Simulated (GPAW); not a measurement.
Ni₃Se₂ (space group R32, No. 155). Coordinates: an entry of the Crystallography Open Database, as set up for an electronic-structure calculation.

```cif
data_structure
_symmetry_space_group_name_H-M 'R32:H'
_symmetry_Int_Tables_number 155
_cell_length_a 6.0302
_cell_length_b 6.0302
_cell_length_c 7.2601
_cell_angle_alpha 90.000
_cell_angle_beta 90.000
_cell_angle_gamma 120.000
_cell_volume 228.63
loop_
_atom_site_label
_atom_site_type_symbol
_atom_site_symmetry_multiplicity
_atom_site_Wyckoff_symbol
_atom_site_fract_x
_atom_site_fract_y
_atom_site_fract_z
_atom_site_occupancy
Se1 Se 6 c 0.00000 0.00000 0.75000 1
Ni1 Ni 9 e 0.75000 0.00000 0.50000 1
```

Describe how the polyhedra about Ni are linked (bonds: Ni–Se below 2.7 Å).

Ni: NiSe4 tetrahedron, sharing edges with four neighbours and corners with twelve neighbours.

They form a three-dimensional framework of corner- and edge-sharing tetrahedra.

Centre to centre across a shared edge: 2.57 to 2.61 Å; across a shared corner: 3.96 to 4.24 Å.

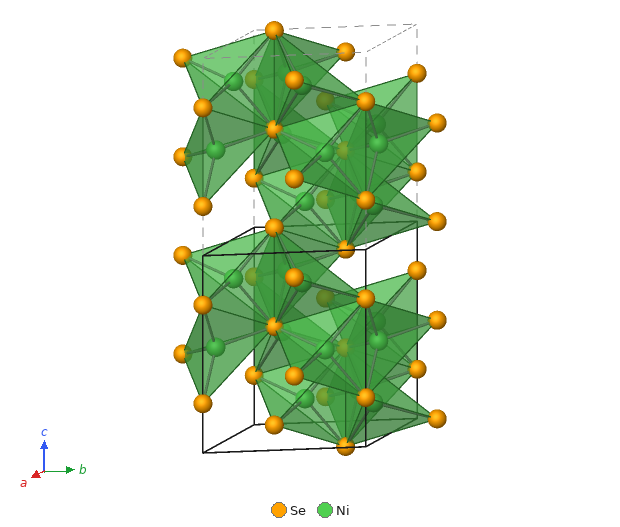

Polyhedra are drawn about Ni (bonds: Ni–Se below 2.7 Å); other atoms are plain spheres.

Time and hardware: a run of the PBE single point behind this (5 atoms in its input) took 2.8 min of wall time on one thread of Arm Neoverse V2. The host was shared with other jobs, which can slow a run.
